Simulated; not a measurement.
**CsCdF3: varying the input**

The task: vary one input for CsCdF3 at random, run each variation, and where one fails, undo its changes one group at a time.

Computed with an electronic-structure code (DFT PBE, scalar-relativistic, plane waves, PAW for the reference; the trials change it, as their inputs show, unless a step's input says otherwise).

12 further runs of the same task are left out: 4 that didn't finish, 8 set aside as unsound or not needed.

**1. The system as given**

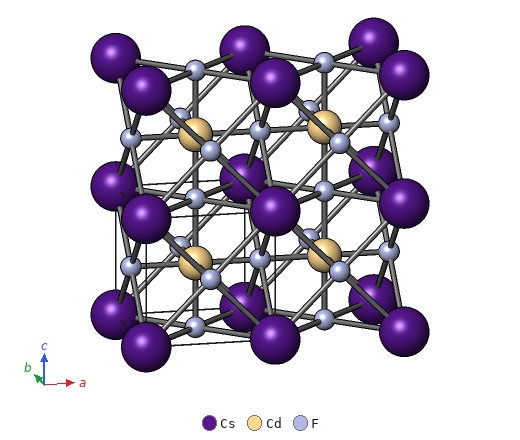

The starting structure, seen slightly off an axis (caesium purple, cadmium orange, fluorine light blue). 2×1×2 cells are drawn. Atoms on the faces are drawn again on the opposite ones.

Coordinates:

```cif
data_structure
_symmetry_space_group_name_H-M 'P 1'
_symmetry_Int_Tables_number 1
_cell_length_a 4.4868
_cell_length_b 4.4868
_cell_length_c 4.4868
_cell_angle_alpha 90.000
_cell_angle_beta 90.000
_cell_angle_gamma 90.000
_cell_volume 90.33
loop_
_atom_site_label
_atom_site_type_symbol
_atom_site_fract_x
_atom_site_fract_y
_atom_site_fract_z
_atom_site_occupancy
Cs1 Cs 0.00000 0.00000 0.00000 1
Cd1 Cd 0.50000 0.50000 0.50000 1
F1 F 0.00000 0.50000 0.50000 1
F2 F 0.50000 0.00000 0.50000 1
F3 F 0.50000 0.50000 0.00000 1
```

Source of the structure: the Materials Project (structure only). It is taken as it stands there.

**2. The reference input**

File input.yaml:

```yaml
crystal:
  lattice:
    - [4.48681068, 0.0, 0.0]
    - [0.0, 4.48681068, 0.0]
    - [0.0, 0.0, 4.48681068]
  atoms:
    - { symbol: Cs, position: [0.0, 0.0, 0.0] }
    - { symbol: Cd, position: [0.5, 0.5, 0.5] }
    - { symbol: F, position: [0.0, 0.5, 0.5] }
    - { symbol: F, position: [0.5, 0.0, 0.5] }
    - { symbol: F, position: [0.5, 0.5, 0.0] }
basis:
  ecutwfc: 420
kpoints:
  mp_grid: { grid: [4, 4, 4] }
hamiltonian:
  xc: pbe
scf:
  occupations: { method: gaussian, width: 0.1 }
output:
  forces: true
  stress: true
  eigenvalues: true
```

It was run beforehand and gave: -3270.8379 eV/atom at zero smearing, pressure 2.64 GPa, largest force 0.000 eV/Å, gap on the mesh 3.37 eV, in 6 SCF cycles and 4.7 s.

Settings here are deliberately varied, not converged. Energies are extrapolated to zero smearing. Many trials also carry a cap on SCF cycles, which stays when other changes are undone.

**3. Trial 1**

File input.yaml:

```yaml
crystal:
  lattice:
    - [4.48681068, 0.0, 0.0]
    - [0.0, 4.48681068, 0.0]
    - [0.0, 0.0, 4.48681068]
  atoms:
    - { symbol: Cs, position: [0.747, 0.091, 0.18] }
    - { symbol: Cd, position: [1.247, 0.591, 0.68] }
    - { symbol: F, position: [0.747, 0.591, 0.68] }
    - { symbol: F, position: [1.247, 0.091, 0.68] }
    - { symbol: F, position: [1.247, 0.591, 0.18] }
basis:
  ecutwfc: 420
kpoints:
  mp_grid: { grid: [2, 2, 2], shift: [0.5, 0.5, 0] }
hamiltonian:
  xc: pbe
scf:
  occupations: { method: gaussian, width: 0.1 }
  n_extra_bands: 12
output:
  forces: true
  stress: true
  eigenvalues: false
```

Launch:

```console
> dft run input.yaml --threads 1 --pin off --max-ram 1331MiB --backend cpu --events-out ev --progress --plain --runs-dir out
```

Standard output (excerpt; [...] marks lines left out):

```text
Warning: crystal.symmetry: narrowed to the stabiliser of the k-point mesh — unitary ops 48 → 16; excluded 32 operations that carry a point of the 2×2×2 mesh (shift [0.5, 0.5, 0]) off the mesh (the run samples exactly the mesh kpoints.mp_grid names, as under crystal.symmetry.detect: false, [...]
settings of this run that can trade accuracy for cost: output.eigenvalues: false. Do not mix this run's numbers with those of runs without the same settings; the input reference describes each key
Warning: RAYON_NUM_THREADS=1 ignored (pool sized by the plan → 1); use --threads N
scf.n_extra_bands = 12 over 25 filled bands (N_el = 50.0): the run solves 37 bands
[...]
Pseudopotentials: kind: paw
Pseudopotential: Cs, paw, valence charge 9, recommended cutoff 420 eV (normal), Cs.paw
Pseudopotential: Cd, paw, valence charge 20, recommended cutoff 420 eV (normal), Cd.paw
Pseudopotential: F, paw, valence charge 7, recommended cutoff 420 eV (normal), F.paw
Functional definition: PBE
[...]
Crystal: 5 atoms, lattice volume = 90.326 Å³
Basis set: ecut = 420 eV, 1791 PW (Γ), exchange–correlation on 60×60×60 points (8 copies of the dense FFT grid, shifted against one another)
Bands: 37, of which v1, the nominal top of the filled ones, is band 25 counted from 1 (24 counted from 0)
Symmetry: 16 space group operations
k-points: 2 of 8
[...]
SCF iter   1: F=—  HF=-16354.186848 eV  |F-HF|=—  |Δ(HF+E_count)|=         —  Δρ=9.04e-4  dr2=2.74e-4  ethr=1.77e-3  ⟨swp⟩=5.5  Hψ=304  notcnv=0  defer=5
[...]
SCF iter   7: F=-16354.188526 eV  HF=-16354.188526 eV  |F-HF|=4.54e-9  |Δ(HF+E_count)|=   2.85e-8  Δρ=2.56e-6  dr2=3.70e-9  ethr=2.00e-10  ⟨swp⟩=4.0  Hψ=197  notcnv=0
[...]
SCF converged after 7 iterations
Free energy (F): -16354.188526 eV
[...]
E sigma→0 (E₀):  -16354.188526 eV
Fermi energy:    7.126925 eV
[...]
--- Forces (eV/Å), atoms counted from 1 ---
  atom   1  Cs     0.00000000    -0.00000000     0.00000000
  atom   2  Cd     0.00000000    -0.00000000     0.00000000
  atom   3  F      0.00000000    -0.00000000     0.00000000
  atom   4  F      0.00000000     0.00000000     0.00000000
  atom   5  F      0.00000000     0.00000000     0.00000000
[...]
--- Stress (GPa, compression-positive) ---
        2.783844       0.000000       0.000000
        0.000000       2.783844       0.000000
        0.000000       0.000000       2.254481
  P = ⅓ Tr σ = 2.6074 GPa (26.074 kbar)
settings of this run that can trade accuracy for cost: output.eigenvalues: false. Do not mix this run's numbers with those of runs without the same settings; the input reference describes each key
```

It took 3 s on 1 thread of an x86-64 CPU, shared host; peak memory 0.32 GiB.

The run converges in 7 SCF iterations on 2 irreducible k-points: energy 0.20 meV per atom above the reference, pressure 2.61 GPa. It warns that the mesh lowers the symmetry.

**4. Trial 2**

Changes to input.yaml since step 2:

```diff
@@ -2,5 +2,5 @@
   lattice:
-    - [4.48681068, 0.0, 0.0]
-    - [0.0, 4.48681068, 0.0]
-    - [0.0, 0.0, 4.48681068]
+    - [4.5458544336, 0.0, 0.0]
+    - [0.0, 4.5458544336, 0.0]
+    - [0.0, 0.0, 4.5458544336]
   atoms:
@@ -12,3 +12,3 @@
 basis:
-  ecutwfc: 420
+  ecutwfc: "17 Ha"
 kpoints:
@@ -19,2 +19,3 @@
   occupations: { method: gaussian, width: 0.1 }
+  max_iter: 60
 output:
```

Launch:

```console
> dft run input.yaml --threads 1 --pin off --max-ram 1331MiB --backend cpu --events-out ev --progress --plain --runs-dir out
```

Standard output (excerpt; [...] marks lines left out):

```text
[...]
SCF converged after 7 iterations
Free energy (F): -16354.236297 eV
[...]
E sigma→0 (E₀):  -16354.236297 eV
Fermi energy:    5.909530 eV
[...]
--- Forces (eV/Å), atoms counted from 1 ---
  atom   1  Cs    -0.00000000     0.00000000     0.00000000
  atom   2  Cd    -0.00000000    -0.00000000     0.00000000
  atom   3  F      0.00000000     0.00000000     0.00000000
  atom   4  F     -0.00000000    -0.00000000    -0.00000000
  atom   5  F     -0.00000000    -0.00000000     0.00000000
[...]
--- Stress (GPa, compression-positive) ---
        0.293988       0.000000       0.000000
        0.000000       0.293988       0.000000
        0.000000       0.000000       0.293988
  P = ⅓ Tr σ = 0.2940 GPa (2.940 kbar)
--- Band table (eV; the first three rows and the last of 10) ---
[...]
```

It took 4.5 s on 1 thread of an x86-64 CPU, shared host; peak memory 0.37 GiB.

The run converges in 7 SCF iterations on 10 irreducible k-points: energy 9.36 meV per atom below the reference, pressure 0.29 GPa, gap between the k-points 3.29 eV.

**5. Trial 3**

Changes to input.yaml since step 2:

```diff
@@ -11,2 +11,3 @@
     - { symbol: F, position: [0.5, 0.5, 0.0] }
+total_charge: -2
 basis:
@@ -14,3 +15,3 @@
 kpoints:
-  mp_grid: { grid: [4, 4, 4] }
+  mp_grid: { grid: [2, 2, 2] }
 hamiltonian:
```

Launch:

```console
> dft run input.yaml --threads 1 --pin off --max-ram 1331MiB --backend cpu --events-out ev --progress --plain --runs-dir out
```

Standard output (excerpt; [...] marks lines left out):

```text
Warning: RAYON_NUM_THREADS=1 ignored (pool sized by the plan → 1); use --threads N
[...]
Pseudopotentials: kind: paw
Pseudopotential: Cs, paw, valence charge 9, recommended cutoff 420 eV (normal), Cs.paw
Pseudopotential: Cd, paw, valence charge 20, recommended cutoff 420 eV (normal), Cd.paw
Pseudopotential: F, paw, valence charge 7, recommended cutoff 420 eV (normal), F.paw
Functional definition: PBE
[...]
Crystal: 5 atoms, lattice volume = 90.326 Å³
Basis set: ecut = 420 eV, 1791 PW (Γ), exchange–correlation on 60×60×60 points (8 copies of the dense FFT grid, shifted against one another)
Bands: 32, of which v1, the nominal top of the filled ones, is band 26 counted from 1 (25 counted from 0)
Symmetry: 48 space group operations
Space group: Pm-3m (ITA 221), of the structure as read, at distance tolerance 4.5e-5 Å
k-points: 4 of 8
[...]
SCF iter   1: F=—  HF=-16342.285525 eV  |F-HF|=—  |Δ(HF+E_count)|=         —  Δρ=2.01e-1  dr2=3.54e1  ethr=1.77e-3  ⟨swp⟩=6.5  Hψ=581  notcnv=0
[...]
SCF iter  11: F=-16332.557657 eV  HF=-16332.557657 eV  |F-HF|=5.11e-8  |Δ(HF+E_count)|=   5.04e-8  Δρ=1.31e-5  dr2=9.71e-8  ethr=1.92e-10  ⟨swp⟩=6.5  Hψ=624  notcnv=0
[...]
SCF converged after 11 iterations
Free energy (F): -16332.557657 eV
[...]
E sigma→0 (E₀):  -16332.542174 eV
Entropy (-TS):   -0.030965 eV (-6.193 meV/atom)
Fermi energy:    11.331854 eV
[...]
--- Forces (eV/Å), atoms counted from 1 ---
  atom   1  Cs    -0.00000000     0.00000000    -0.00000000
  atom   2  Cd    -0.00000000    -0.00000000     0.00000000
  atom   3  F     -0.00000000     0.00000000     0.00000000
  atom   4  F      0.00000000     0.00000000     0.00000000
  atom   5  F      0.00000000     0.00000000     0.00000000
[...]
--- Stress (GPa, compression-positive) ---
       10.899041       0.000000       0.000000
        0.000000      10.899041       0.000000
        0.000000       0.000000      10.899041
  P = ⅓ Tr σ = 10.8990 GPa (108.990 kbar)
--- Band table (eV) ---
[...]
```

Wall time 4.2 s (1 thread of an x86-64 CPU, shared host); peak memory 0.34 GiB.

The run converges in 11 SCF iterations on 4 irreducible k-points: pressure 10.90 GPa (with the neutralising background of the charged cell), no gap on the mesh.

**6. Trial 4**

Changes to input.yaml since step 2:

```diff
@@ -12,3 +12,3 @@
 basis:
-  ecutwfc: 420
+  ecutwfc: "30 Ry"
 kpoints:
@@ -19,2 +19,3 @@
   occupations: { method: gaussian, width: 0.1 }
+  n_extra_bands: 5
 output:
```

Launch:

```console
> dft run input.yaml --threads 1 --pin off --max-ram 1331MiB --backend cpu --events-out ev --progress --plain --runs-dir out
```

Standard output:

```text
Warning: basis.ecutwfc = 408.17079368981996 eV is below the records' recommended 420 eV, and the density's cutoff is lower with it unless basis.ecutrho_ratio is high enough to keep the records' density cutoff: compare with a run at a higher cutoff
Warning: RAYON_NUM_THREADS=1 ignored (pool sized by the plan → 1); use --threads N
scf.n_extra_bands = 5 over 25 filled bands (N_el = 50.0): the run solves 30 bands
Engine: dft, x86_64-unknown-linux-gnu
Pseudopotentials: kind: paw
Pseudopotential: Cs, paw, valence charge 9, recommended cutoff 420 eV (normal), Cs.paw
Pseudopotential: Cd, paw, valence charge 20, recommended cutoff 420 eV (normal), Cd.paw
Pseudopotential: F, paw, valence charge 7, recommended cutoff 420 eV (normal), F.paw
Functional definition: PBE
  parameter kappa = 0.804
  parameter beta = 0.06672455060314922
  exchange = pbe_x(kappa = kappa, mu = beta*pi^2/3)
  correlation = pbe_c(beta = beta)
Crystal: 5 atoms, lattice volume = 90.326 Å³
Basis set: ecut = 408.17079368981996 eV, 1743 PW (Γ), exchange–correlation on 60×60×60 points (8 copies of the dense FFT grid, shifted against one another)
Bands: 30, of which v1, the nominal top of the filled ones, is band 25 counted from 1 (24 counted from 0)
Symmetry: 48 space group operations
Space group: Pm-3m (ITA 221), of the structure as read, at distance tolerance 4.5e-5 Å
k-points: 10 of 64
Non-local potential: Cs, projectors of the file, l = 0: 3, l = 1: 2, l = 2: 2, l = 3: 2
Non-local potential: Cd, projectors of the file, l = 0: 3, l = 1: 2, l = 2: 2, l = 3: 1
Non-local potential: F, projectors of the file, l = 0: 2, l = 1: 2, l = 2: 1
PAW form: soft (Blöchl's): semilocal exchange-correlation on the pseudo side does not see the compensation charge
PAW one-centre angular grid: Cs, 194 points (default); XC on 64 Gauss nodes
PAW one-centre angular grid: Cd, 590 points (default); XC on 64 Gauss nodes
PAW one-centre angular grid: F, 110 points (default); XC on 64 Gauss nodes
Initial density: superposition of atomic densities (neutral atoms: chi_scale 0, normalization atom), corrected by the library's trained network
Initial wavefunctions: pseudopotential atomic-orbital guess
Functional: x = pbe(κ = 0.804, μ = 0.2195149727645171), c = pbe(β = 0.06672455060314922)
SCF iter   1: F=—  HF=-16354.175494 eV  |F-HF|=—  |Δ(HF+E_count)|=         —  Δρ=6.52e-4  dr2=1.93e-4  ethr=1.77e-3  ⟨swp⟩=6.0  Hψ=1240  notcnv=0
preconditioner: auto → Resta (q_TF=auto, 2.472 Å⁻¹)  ε∞=3.9  [insulator: Δε(μ)=3.371 eV  Ē_g=14.886 eV  σ=0.100 eV  W_gap=1.00  n_scr=26 (ndim 8)  ℏωp=25.3 eV  f_vac=0.048  D(μ)=0.00/eV (n_scr^D=0)  ε∞_Penn≈3.9]
SCF iter   2: F=—  HF=-16354.177260 eV  |F-HF|=—  |Δ(HF+E_count)|=   1.77e-3  Δρ=4.27e-4  dr2=1.01e-4  ethr=3.86e-7  ⟨swp⟩=2.8  Hψ=669  notcnv=0
SCF iter   3: F=—  HF=-16354.177375 eV  |F-HF|=—  |Δ(HF+E_count)|=   1.15e-4  Δρ=2.17e-4  dr2=2.84e-5  ethr=2.02e-7  ⟨swp⟩=2.0  Hψ=500  notcnv=0
SCF iter   4: F=—  HF=-16354.176947 eV  |F-HF|=—  |Δ(HF+E_count)|=   4.29e-4  Δρ=1.00e-4  dr2=5.89e-6  ethr=5.68e-8  ⟨swp⟩=2.0  Hψ=498  notcnv=0
SCF iter   5: F=—  HF=-16354.176947 eV  |F-HF|=—  |Δ(HF+E_count)|=   7.09e-8  Δρ=1.59e-5  dr2=3.00e-7  ethr=1.18e-8  ⟨swp⟩=2.0  Hψ=495  notcnv=0
SCF iter   6: F=-16354.176947 eV  HF=-16354.176947 eV  |F-HF|=4.37e-9  |Δ(HF+E_count)|=   9.95e-8  Δρ=6.28e-6  dr2=2.48e-8  ethr=2.00e-10  ⟨swp⟩=7.6  Hψ=1304  notcnv=0
SCF 1 converged in 6 iterations: F = -16354.176947 eV  dr2 = 2.48e-8
SCF converged after 6 iterations
Free energy (F): -16354.176947 eV
Harris-Foulkes:  -16354.176947 eV  (|F-HF|=4.37e-9)
Internal energy: -16354.176947 eV  (E = F + TS)
E sigma→0 (E₀):  -16354.176947 eV
Fermi energy:    6.521502 eV
--- Per-component energies (eV) ---
  E_band       = -586.851769
  E_kinetic    = 1268.817934
  E_local      = -6245.872168  (includes V_loc(G=0)·N_el)
  E_nonlocal   = 287.159489
  E_hartree    = 2761.331905
  E_xc         = -591.193442
  E_vxc        = -655.797629  (∫ρ·V_xc dr)
  E_paw        = -9754.476992  (= ΣΔE_a)
  E_vpaw       = -763.820628  (= ΣTr[D̂ρ^β])
  E_aug_tail   = 0.006137  (compensation charges beyond the density's cutoff)
  E_ewald      = -4079.949810
  E_smearing   = -0.000000  (= −TS)
  E_closure    = -0.000000  (closes the sum)
  Σ components = -16354.176947   (vs F -16354.176947, Δ=0.00e0)
--- Forces (eV/Å), atoms counted from 1 ---
  atom   1  Cs    -0.00000000     0.00000000    -0.00000000
  atom   2  Cd     0.00000000    -0.00000000    -0.00000000
  atom   3  F      0.00000000    -0.00000000    -0.00000000
  atom   4  F      0.00000000    -0.00000000    -0.00000000
  atom   5  F      0.00000000    -0.00000000     0.00000000
  max |Σ_I F_I| component: 1.55e-28 eV/Å
--- Stress (GPa, compression-positive) ---
        2.638849      -0.000000       0.000000
        0.000000       2.638849       0.000000
        0.000000      -0.000000       2.638849
  P = ⅓ Tr σ = 2.6388 GPa (26.388 kbar)
--- Band table (eV; the first three rows and the last of 10) ---
  k-point 0: bands = ["-94.1404", "-55.2510", "-55.2510", "-55.2510", "-15.7133", "-15.3814", "-15.3814", "-13.1794", "-0.2919", "-0.2919", "-0.2919", "-0.1830", "-0.1830", "-0.1830", "0.1880", "0.1880", "2.1550", "2.1550", "2.1550", "3.3865", "3.3865", "3.3865", "3.7252", "3.7252", "3.7252", "8.2056", "12.3969", "12.3969", "14.7205", "15.1484"]
  k-point 1: bands = ["-94.1404", "-55.2511", "-55.2510", "-55.2510", "-15.6500", "-15.3943", "-15.3802", "-13.2004", "-0.6620", "-0.4758", "-0.4758", "-0.1906", "-0.1815", "0.0633", "0.0633", "0.1886", "2.0958", "2.0958", "2.7496", "3.3138", "3.3917", "3.3917", "3.4029", "3.6888", "3.6888", "9.1963", "12.7846", "12.9215", "14.7989", "14.8179"]
  k-point 2: bands = ["-94.1404", "-55.2512", "-55.2510", "-55.2510", "-15.5644", "-15.4290", "-15.3789", "-13.2215", "-1.1428", "-0.5695", "-0.5695", "-0.2356", "-0.1800", "0.1891", "0.2399", "0.2399", "2.0021", "2.0021", "2.9760", "3.2437", "3.2725", "3.3712", "3.3712", "3.6936", "3.6936", "10.6072", "12.4155", "13.2225", "14.5971", "14.5971"]
  k-point 9: bands = ["-94.1404", "-55.2511", "-55.2511", "-55.2511", "-15.3980", "-15.3980", "-15.3980", "-13.2019", "-1.3023", "-1.3023", "-1.1435", "-1.1435", "-1.1435", "0.1477", "0.1477", "0.1477", "0.2584", "3.7774", "3.7774", "3.7774", "3.8049", "3.8049", "3.8049", "4.8315", "4.8315", "12.0701", "12.0701", "12.0701", "13.1919", "16.9965"]
```

Wall time 4.5 s (1 thread of an x86-64 CPU, shared host); peak memory 0.35 GiB.

The run converges in 6 SCF iterations on 10 irreducible k-points: energy 2.51 meV per atom above the reference, pressure 2.64 GPa, gap between the k-points 3.37 eV. It warns that the cutoff lies under the recommended one.

**7. Results**

```
trial                                                                               keys drawn  first outcome  set back  last run, energy against the reference (per atom)  its CPU time
    1  the band count, the structure, the wavefunction cutoff, the k-points, the outputs asked      converged      none                                           0.20 meV           2 s
    2                                   the structure, the wavefunction cutoff, the SCF limits      converged      none                                          -9.36 meV         3.7 s
    3                                                                 the charge, the k-points      converged      none                                                n/a         3.4 s
    4                                                  the band count, the wavefunction cutoff      converged      none                                           2.51 meV         3.3 s
```

Of the 4 drawn inputs in this table 4 converged at once. Energies (at zero smearing) are compared only where functional, U, dispersion, potentials, charge, fields and number of atoms are the reference's. The inputs are trials, many of them unsound on purpose. Their numbers show the effect of the settings and aren't properties of the material.
